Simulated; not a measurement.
**Geometry relaxation, with input and output: NiH**

System: NiH (Fm-3m, 2 atoms in the cell).
Method: DFT, PBE, plane waves, PAW, no spin polarisation.

The structure derives from a Materials Project entry. Figures and captions count atoms from 1; the log counts them from 0 in places.

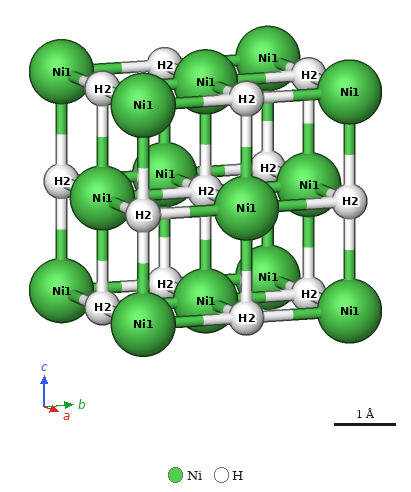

The starting structure (ball-and-stick view of the cell 4 times as large as that of the calculation, set on its symmetry axes, seen slightly off an axis; atoms are numbered from 1 in the order of the input).

## Key numbers

```csv
quantity,value
outcome,converged
space group (tolerance 0.01 Å),Fm-3m (225)
electrons treated,19
free energy,−5855.6576 eV
Fermi energy,16.725 eV
gap on the k-point mesh,none (metallic)
pressure,0.20 GPa
final volume,12.89 Å³
largest force (length of the vector) at the end,under 0.001 eV/Å
final cell,"a = 2.632 Å, b = 2.632 Å, c = 2.632 Å, α = 60.00°, β = 60.00°, γ = 60.00°"
hardware,"1 thread of Arm Neoverse V2, 128 GiB of memory available, shared host"
wall time,3.1 s
peak memory,0.27 GiB
```

## Remarks

These settings are looser than, or depart from, a standard set-up, so the numbers are not reference values for this system. The k-point mesh is coarse (a preliminary or cheap run), so energies and forces are approximate. The run has no spin polarisation, so a magnetic state may lie lower.

## The input
```yaml
crystal:
  lattice:
    - [0.0, 1.8386712457, 1.8386712457]
    - [1.8386712457, 0.0, 1.8386712457]
    - [1.8386712457, 1.8386712457, 0.0]
  atoms:
    - { symbol: Ni, position: [0.0, 0.0, 0.0] }
    - { symbol: H, position: [0.5, 0.5, 0.5] }
basis:
  ecutwfc: 420
kpoints:
  mp_grid: { grid: [10, 10, 10] }
hamiltonian:
  xc: pbe
scf:
  occupations: { method: gaussian, width: 0.1 }
output:
  forces: true
  stress: true
  eigenvalues: true
relax:
  adjacent_minimum: "off"
  f_tol: 0.05
  max_steps: 80
  cell: { stress_tol: 0.5 }
```

Launched with:
```bash
dft run input.yaml --threads 1 --pin off --max-ram 2560MiB --backend cpu --events-out ev --progress --plain --runs-dir out
```

## What the program printed
```
Engine: dft, aarch64-unknown-linux-gnu
Pseudopotentials: kind: paw
Pseudopotential: Ni, paw, valence charge 18, recommended cutoff 420 eV (normal), Ni.paw
Pseudopotential: H, paw, valence charge 1, recommended cutoff 420 eV (normal), H.paw
Functional definition: PBE
  parameter kappa = 0.804
  parameter beta = 0.06672455060314922
  exchange = pbe_x(kappa = kappa, mu = beta*pi^2/3)
  correlation = pbe_c(beta = beta)
Crystal: 2 atoms, lattice volume = 12.432 Å³
Basis set: ecut = 420 eV, 259 PW (Γ), exchange–correlation on 36×36×36 points (8 copies of the dense FFT grid, shifted against one another)
Bands: 14, of which v1, the nominal top of the filled ones, is band 10 counted from 1 (9 counted from 0)
Symmetry: 48 space group operations
Space group: Fm-3m (ITA 225), of the structure as read, at distance tolerance 2.3e-5 Å
k-points: 47 of 1000
Non-local potential: Ni, projectors of the file, l = 0: 3, l = 1: 2, l = 2: 3, l = 3: 1
Non-local potential: H, projectors of the file, l = 0: 2, l = 1: 1
PAW form: soft (Blöchl's): semilocal exchange-correlation on the pseudo side does not see the compensation charge
PAW one-centre angular grid: Ni, 590 points (default); XC on 64 Gauss nodes
PAW one-centre angular grid: H, 110 points (default); XC on 64 Gauss nodes
Initial density: superposition of atomic densities (neutral atoms: chi_scale 0, normalization atom), corrected by the library's trained network
Initial wavefunctions: pseudopotential atomic-orbital guess
Functional: x = pbe(κ = 0.804, μ = 0.2195149727645171), c = pbe(β = 0.06672455060314922)
SCF iter   1: F=—  HF=-5855.646037 eV  |F-HF|=—  |Δ(HF+E_count)|=         —  Δρ=5.69e-3  dr2=2.53e-3  ethr=1.77e-3  ⟨swp⟩=5.0  Hψ=3256  notcnv=0
preconditioner: auto → none  [metal: Δε(μ)=0.073 eV  Ē_g=14.391 eV  σ=0.100 eV  W_gap=0.39  n_scr=0 (ndim 8)  ℏωp=34.9 eV  f_vac=0.000  D(μ)=1.00/eV (n_scr^D=14)]
SCF iter   2: F=—  HF=-5855.646142 eV  |F-HF|=—  |Δ(HF+E_count)|=   1.05e-4  Δρ=1.46e-3  dr2=1.09e-4  ethr=1.33e-5  ⟨swp⟩=1.5  Hψ=1131  notcnv=0
SCF iter   3: F=—  HF=-5855.646275 eV  |F-HF|=—  |Δ(HF+E_count)|=   1.34e-4  Δρ=5.90e-4  dr2=2.29e-5  ethr=5.71e-7  ⟨swp⟩=2.2  Hψ=1030  notcnv=0
SCF iter   4: F=—  HF=-5855.646292 eV  |F-HF|=—  |Δ(HF+E_count)|=   1.67e-5  Δρ=6.20e-5  dr2=1.00e-7  ethr=1.21e-7  ⟨swp⟩=2.1  Hψ=850  notcnv=0
iter 5 did not close the SCF: its close was put off for the readings that it lacked (scf_convergence_deferred on its scf_iter line)
SCF iter   5: F=-5855.646293 eV  HF=-5855.646293 eV  |F-HF|=3.21e-8  |Δ(HF+E_count)|=   4.85e-7  Δρ=2.25e-5  dr2=3.08e-8  ethr=5.26e-10  ⟨swp⟩=2.0  Hψ=1068  notcnv=0
SCF iter   6: F=-5855.646293 eV  HF=-5855.646293 eV  |F-HF|=6.28e-10  |Δ(HF+E_count)|=   5.92e-9  Δρ=3.03e-6  dr2=5.28e-10  ethr=1.62e-10  ⟨swp⟩=3.8  Hψ=2379  notcnv=0
SCF 1 converged in 6 iterations: F = -5855.646293 eV  dr2 = 5.28e-10
  greatest PAW one-centre occupation: 1.001 electrons in one spin orbital (limit 2), on the Ni atom at site 0 (counted from 0), in its partial waves of l = 1
relax step   1: F+E_penalty+E_count = -5855.64629254 eV  Δ(F+E_penalty+E_count) = +0.000e0 eV  max|allowed force component| = 3.024e-30 eV/Å  Δτ_max = 0.0000 Å  P = +7.993 GPa  Ω = 12.432 Å³  (6 SCF iters, dr2 threshold 1.00e-7 eV, accepted)
Crystal: 2 atoms, lattice volume = 12.702 Å³
Initial density: handed on by an earlier stage of this run
Initial wavefunctions: those handed on with the density
iter 1 solved again at ethr=2.99e-6 eV; its pass at ethr=3.10e-3 eV (dr2=5.68e-4 eV) is discarded
SCF iter   1: F=—  HF=-5855.655428 eV  |F-HF|=—  |Δ(HF+E_count)|=         —  Δρ=2.76e-3  dr2=6.37e-4  ethr=2.99e-6  ⟨swp⟩=1.6  Hψ=4201  notcnv=0
preconditioner: auto → none  [metal: Δε(μ)=0.072 eV  Ē_g=14.140 eV  σ=0.100 eV  W_gap=0.39  n_scr=0 (ndim 8)  ℏωp=34.6 eV  f_vac=0.000  D(μ)=1.02/eV (n_scr^D=14)]
SCF iter   2: F=—  HF=-5855.655296 eV  |F-HF|=—  |Δ(HF+E_count)|=   1.32e-4  Δρ=7.65e-4  dr2=5.40e-5  ethr=2.99e-6  ⟨swp⟩=1.1  Hψ=673  notcnv=0
SCF iter   3: F=—  HF=-5855.655280 eV  |F-HF|=—  |Δ(HF+E_count)|=   1.65e-5  Δρ=2.12e-4  dr2=3.53e-6  ethr=2.84e-7  ⟨swp⟩=1.2  Hψ=735  notcnv=0
iter 4 did not close the SCF: its close was put off for the readings that it lacked (scf_convergence_deferred on its scf_iter line)
SCF iter   4: F=-5855.655279 eV  HF=-5855.655279 eV  |F-HF|=6.16e-9  |Δ(HF+E_count)|=   7.56e-7  Δρ=3.59e-5  dr2=7.23e-8  ethr=1.86e-8  ⟨swp⟩=1.8  Hψ=868  notcnv=0
iter 5 did not close the SCF: its close was put off for the readings that it lacked (scf_convergence_deferred on its scf_iter line)
SCF iter   5: F=-5855.655279 eV  HF=-5855.655279 eV  |F-HF|=1.28e-10  |Δ(HF+E_count)|=   1.42e-8  Δρ=2.12e-6  dr2=2.28e-10  ethr=3.81e-10  ⟨swp⟩=1.8  Hψ=814  notcnv=0
SCF iter   6: F=-5855.655279 eV  HF=-5855.655279 eV  |F-HF|=4.55e-12  |Δ(HF+E_count)|=  4.73e-11  Δρ=1.21e-7  dr2=6.26e-13  ethr=1.20e-12  ⟨swp⟩=1.4  Hψ=1920  notcnv=0
SCF 2 converged in 6 iterations: F = -5855.655279 eV  dr2 = 6.26e-13
relax step   2: F+E_penalty+E_count = -5855.65527904 eV  Δ(F+E_penalty+E_count) = -8.987e-3 eV  max|allowed force component| = 2.498e-30 eV/Å  Δτ_max = 0.0000 Å  P = +3.210 GPa  Ω = 12.702 Å³  energy of the carried Pulay correction = -3.862e-4 eV  (6 SCF iters, dr2 threshold 2.00e-7 eV, accepted)
Crystal: 2 atoms, lattice volume = 12.890 Å³
iter 1 solved again at ethr=1.76e-6 eV; its pass at ethr=3.10e-3 eV (dr2=3.35e-4 eV) is discarded
SCF iter   1: F=—  HF=-5855.657056 eV  |F-HF|=—  |Δ(HF+E_count)|=         —  Δρ=1.87e-3  dr2=2.92e-4  ethr=1.76e-6  ⟨swp⟩=2.0  Hψ=4181  notcnv=0
preconditioner: auto → none  [metal: Δε(μ)=0.072 eV  Ē_g=13.973 eV  σ=0.100 eV  W_gap=0.39  n_scr=0 (ndim 8)  ℏωp=34.3 eV  f_vac=0.000  D(μ)=1.04/eV (n_scr^D=14)]
SCF iter   2: F=—  HF=-5855.656997 eV  |F-HF|=—  |Δ(HF+E_count)|=   5.92e-5  Δρ=5.27e-4  dr2=2.56e-5  ethr=1.54e-6  ⟨swp⟩=1.1  Hψ=670  notcnv=0
SCF iter   3: F=—  HF=-5855.656987 eV  |F-HF|=—  |Δ(HF+E_count)|=   1.00e-5  Δρ=1.27e-4  dr2=1.27e-6  ethr=1.35e-7  ⟨swp⟩=1.2  Hψ=712  notcnv=0
iter 4 did not close the SCF: its close was put off for the readings that it lacked (scf_convergence_deferred on its scf_iter line)
SCF iter   4: F=-5855.656987 eV  HF=-5855.656987 eV  |F-HF|=4.25e-9  |Δ(HF+E_count)|=   2.29e-7  Δρ=2.00e-5  dr2=2.21e-8  ethr=6.69e-9  ⟨swp⟩=1.8  Hψ=785  notcnv=0
iter 5 did not close the SCF: its close was put off for the readings that it lacked (scf_convergence_deferred on its scf_iter line)
SCF iter   5: F=-5855.656987 eV  HF=-5855.656987 eV  |F-HF|=1.82e-11  |Δ(HF+E_count)|=   6.97e-9  Δρ=1.24e-6  dr2=1.02e-10  ethr=1.16e-10  ⟨swp⟩=1.9  Hψ=826  notcnv=0
SCF iter   6: F=-5855.656987 eV  HF=-5855.656987 eV  |F-HF|=0.00e0  |Δ(HF+E_count)|=  4.46e-11  Δρ=1.66e-7  dr2=1.82e-12  ethr=1.00e-12  ⟨swp⟩=1.6  Hψ=1762  notcnv=0
SCF 3 converged in 6 iterations: F = -5855.656987 eV  dr2 = 1.82e-12
relax step   3: F+E_penalty+E_count = -5855.65698685 eV  Δ(F+E_penalty+E_count) = -1.708e-3 eV  max|allowed force component| = 2.794e-31 eV/Å  Δτ_max = 0.0000 Å  P = +0.190 GPa  Ω = 12.890 Å³  energy of the carried Pulay correction = -6.499e-4 eV  (6 SCF iters, dr2 threshold 2.00e-7 eV, accepted)
Initial wavefunctions: pseudopotential atomic-orbital guess (no wavefunctions were taken with the density)
iter 1 solved again at ethr=1.21e-7 eV; its pass at ethr=3.10e-3 eV (dr2=2.30e-5 eV) is discarded
SCF iter   1: F=—  HF=-5855.657288 eV  |F-HF|=—  |Δ(HF+E_count)|=         —  Δρ=1.08e-3  dr2=3.35e-6  ethr=1.21e-7  ⟨swp⟩=2.9  Hψ=4846  notcnv=0
preconditioner: auto → none  [metal: Δε(μ)=0.071 eV  Ē_g=13.965 eV  σ=0.100 eV  W_gap=0.38  n_scr=0 (ndim 8)  ℏωp=34.3 eV  f_vac=0.000  D(μ)=1.04/eV (n_scr^D=14)]
SCF iter   2: F=—  HF=-5855.657550 eV  |F-HF|=—  |Δ(HF+E_count)|=   2.61e-4  Δρ=5.42e-4  dr2=8.43e-7  ethr=1.77e-8  ⟨swp⟩=1.0  Hψ=666  notcnv=0
SCF iter   3: F=—  HF=-5855.657627 eV  |F-HF|=—  |Δ(HF+E_count)|=   7.75e-5  Δρ=1.95e-5  dr2=5.81e-9  ethr=4.44e-9  ⟨swp⟩=1.9  Hψ=700  notcnv=0
iter 4 did not close the SCF: its close was put off for the readings that it lacked (scf_convergence_deferred on its scf_iter line)
SCF iter   4: F=-5855.657627 eV  HF=-5855.657627 eV  |F-HF|=1.19e-9  |Δ(HF+E_count)|=   8.06e-8  Δρ=2.97e-6  dr2=2.62e-10  ethr=3.06e-11  ⟨swp⟩=2.0  Hψ=979  notcnv=0
iter 5 did not close the SCF: its close was put off for the readings that it lacked (scf_convergence_deferred on its scf_iter line)
SCF iter   5: F=-5855.657627 eV  HF=-5855.657627 eV  |F-HF|=3.18e-11  |Δ(HF+E_count)|=   1.45e-9  Δρ=4.59e-7  dr2=4.59e-12  ethr=1.38e-12  ⟨swp⟩=2.3  Hψ=976  notcnv=0
SCF iter   6: F=-5855.657627 eV  HF=-5855.657627 eV  |F-HF|=1.82e-12  |Δ(HF+E_count)|=  4.09e-11  Δρ=3.83e-8  dr2=3.13e-14  ethr=1.00e-12  ⟨swp⟩=2.0  Hψ=1900  notcnv=0
SCF 4 converged in 6 iterations: F = -5855.657627 eV  dr2 = 3.13e-14
relax step   4: F+E_penalty+E_count = -5855.65762737 eV  Δ(F+E_penalty+E_count) = -6.405e-4 eV  max|allowed force component| = 2.260e-31 eV/Å  Δτ_max = 0.0000 Å  P = +0.198 GPa  Ω = 12.890 Å³  stress off target by 1.98e-1 GPa  SCF on the basis re-selected at this cell (its energy is not comparable with the rows above)  (6 SCF iters)
```

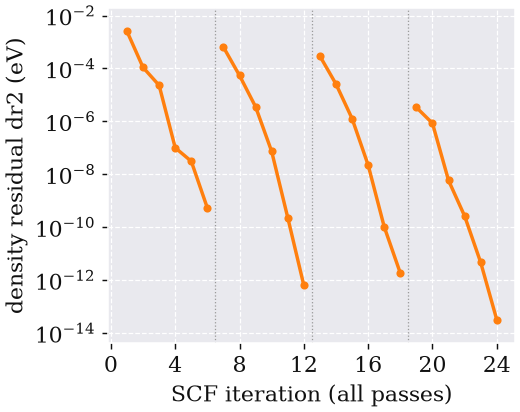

Convergence of the self-consistent field: density residual dr2 against the SCF iteration. The dotted lines part the SCF passes of the relaxation: geometry steps, rejected trials and re-solves on a re-selected basis. The passes take 6, 6, 6 and 6 iterations.

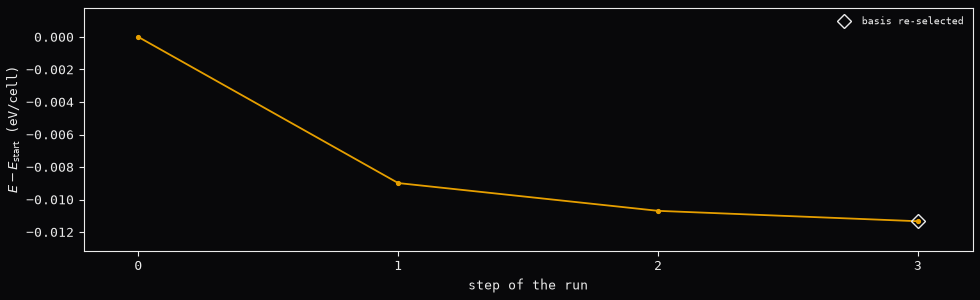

Progress of the relaxation, step by step (the first geometry is step 0 here and step 1 in the log).

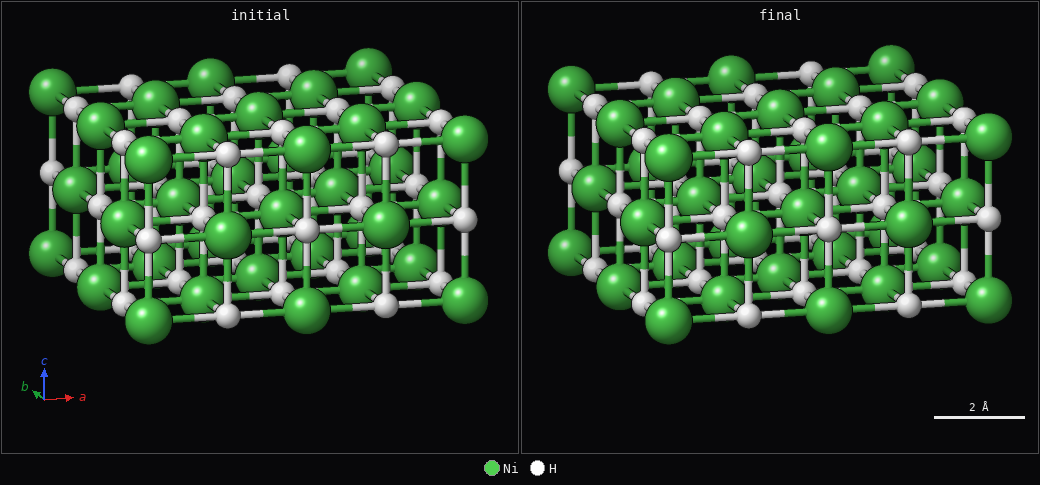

Before (left) and after (right) the relaxation, at one scale (ball-and-stick view of the cell 4 times as large as that of the calculation, set on its symmetry axes, repeated 2 × 2 × 1, seen slightly off an axis). The atoms keep their places relative to the cell (all moves are under 0.005 Å). Cell: a = b = c 3.677 → 3.722 Å (+1.2 %). Volume +3.7 %. Among the contacts that change: Ni1–H2 1.839 → 1.861 Å. The space group stays Fm-3m (No. 225). Over 2 geometry steps the energy falls by 10.7 meV per cell of the calculation. All forces vanish by symmetry, so only the cell relaxes. Pressure: 7.99 GPa at the start and 0.20 GPa at the end. A last SCF at the same geometry on a re-selected plane-wave basis shifts the energy by −0.6 meV per cell of the calculation. (Atoms are counted from 1 in the order of the input.)

```
basis re-selected at this cell: Δ(F+E_penalty+E_count) = -6.405e-4 eV, ΔP = +0.007 GPa vs the last step (what re-selecting the basis moved, of the pressure what is left beyond the Pulay correction that the steps carried, after the strain that the cell walked since its last selection, with what the two solves' SCF thresholds leave and, on support functions, any second-order correction that the steps lacked; it is no measure of the basis error at this ecutwfc). This SCF's stress stands 1.98e-1 GPa from its target on what of the cell is left free (relax.cell.stress_tol is 5.00e-1 GPa) and its largest allowed force component is 2.26e-31 eV/Å (relax.f_tol is 5.00e-2 eV/Å): within both
SCF converged after 6 iterations
Free energy (F): -5855.657627 eV
Harris-Foulkes:  -5855.657627 eV  (|F-HF|=1.82e-12)
Internal energy: -5855.652407 eV  (E = F + TS)
E sigma→0 (E₀):  -5855.655017 eV
Entropy (-TS):   -0.005220 eV (-2.610 meV/atom)
Fermi energy:    16.724507 eV
--- Per-component energies (eV) ---
  E_band       = -302.029697
  E_kinetic    = 298.167588
  E_local      = -3631.360274  (includes V_loc(G=0)·N_el)
  E_nonlocal   = 642.576100
  E_hartree    = 1522.420432
  E_xc         = -94.010815
  E_vxc        = -121.354637  (∫ρ·V_xc dr)
  E_paw        = -1635.142098  (= ΣΔE_a)
  E_vpaw       = -534.899119  (= ΣTr[D̂ρ^β])
  E_aug_tail   = -0.000224  (compensation charges beyond the density's cutoff)
  E_ewald      = -2958.303118
  E_smearing   = -0.005220  (= −TS)
  E_closure    = -0.000000  (closes the sum)
  Σ components = -5855.657627   (vs F -5855.657627, Δ=0.00e0)
--- Forces (eV/Å), atoms counted from 1 ---
  atom   1  Ni    -0.00000000     0.00000000     0.00000000
  atom   2  H      0.00000000    -0.00000000     0.00000000
  max |Σ_I F_I| component: 2.55e-31 eV/Å
--- Stress (GPa, compression-positive) ---
        0.197755       0.000000       0.000000
        0.000000       0.197755       0.000000
        0.000000       0.000000       0.197755
  P = ⅓ Tr σ = 0.1978 GPa (1.978 kbar)
--- Band table (eV; the first three rows and the last of 47) ---
  k-point 0: bands = ["-86.3664", "-46.7210", "-46.7210", "-46.7210", "4.4024", "14.6745", "14.6745", "14.6745", "15.4966", "15.4966", "31.0506", "37.5301", "37.5301", "37.5301"]
  k-point 1: bands = ["-86.3648", "-46.7332", "-46.7228", "-46.7228", "4.7247", "14.5706", "14.7419", "14.7419", "15.4585", "15.4585", "29.5333", "35.5751", "37.2592", "37.2592"]
  k-point 2: bands = ["-86.3608", "-46.7648", "-46.7273", "-46.7273", "5.6660", "14.2662", "14.8066", "14.8066", "15.4846", "15.4846", "26.4804", "33.0417", "36.8238", "36.8238"]
  k-point 46: bands = ["-86.3448", "-46.8146", "-46.7928", "-46.7694", "9.8082", "13.5713", "14.2404", "15.3773", "16.4013", "19.7725", "20.7367", "23.2233", "24.4217", "37.8324"]
--- Relaxed structure (3 steps of the walk, 3 accepted, 1 SCFs on fresh bases) ---
  F+E_penalty+E_count = -5855.65762737 eV   max|allowed force component| = 2.260e-31 eV/Å   (the final SCF, on the basis selected at the relaxed cell)
  cell:  # Å, volume = 12.8903 Å³
    - [-2.515839941242198e-34, 1.8609933620600203, 1.8609933620600203]
    - [1.8609933620600203, -6.958367432423041e-34, 1.8609933620600203]
    - [1.8609933620600203, 1.8609933620600203, -5.366063672143168e-34]
  atoms:
    - { symbol: Ni, position: [-1.7457624619692555e-34, 2.0076268312646665e-34, 6.110168616891954e-35] }
    - { symbol: H, position: [0.5, 0.5, 0.5] }
```

## Trajectory as extended XYZ (Å, eV, eV/Å), 4 frames, from step=1 to step=4
```
2
Lattice="0.0000 1.8387 1.8387 1.8387 0.0000 1.8387 1.8387 1.8387 0.0000" Properties=species:S:1:pos:R:3:forces:R:3 step=1 energy=-5855.64629 pressure_GPa=7.99
Ni    0.0000    0.0000    0.0000    0.0000   0.0000   0.0000
H     1.8387    1.8387    1.8387    0.0000   0.0000   0.0000
2
Lattice="0.0000 1.8519 1.8519 1.8519 0.0000 1.8519 1.8519 1.8519 0.0000" Properties=species:S:1:pos:R:3:forces:R:3 step=2 energy=-5855.65528 pressure_GPa=3.21
Ni    0.0000    0.0000    0.0000    0.0000   0.0000   0.0000
H     1.8519    1.8519    1.8519    0.0000   0.0000   0.0000
2
Lattice="0.0000 1.8610 1.8610 1.8610 0.0000 1.8610 1.8610 1.8610 0.0000" Properties=species:S:1:pos:R:3:forces:R:3 step=3 energy=-5855.65699 pressure_GPa=0.19
Ni    0.0000    0.0000    0.0000    0.0000   0.0000   0.0000
H     1.8610    1.8610    1.8610    0.0000   0.0000   0.0000
2
Lattice="0.0000 1.8610 1.8610 1.8610 0.0000 1.8610 1.8610 1.8610 0.0000" Properties=species:S:1:pos:R:3:forces:R:3 step=4 energy=-5855.65763 pressure_GPa=0.20
Ni    0.0000    0.0000    0.0000    0.0000   0.0000   0.0000
H     1.8610    1.8610    1.8610    0.0000   0.0000   0.0000
```
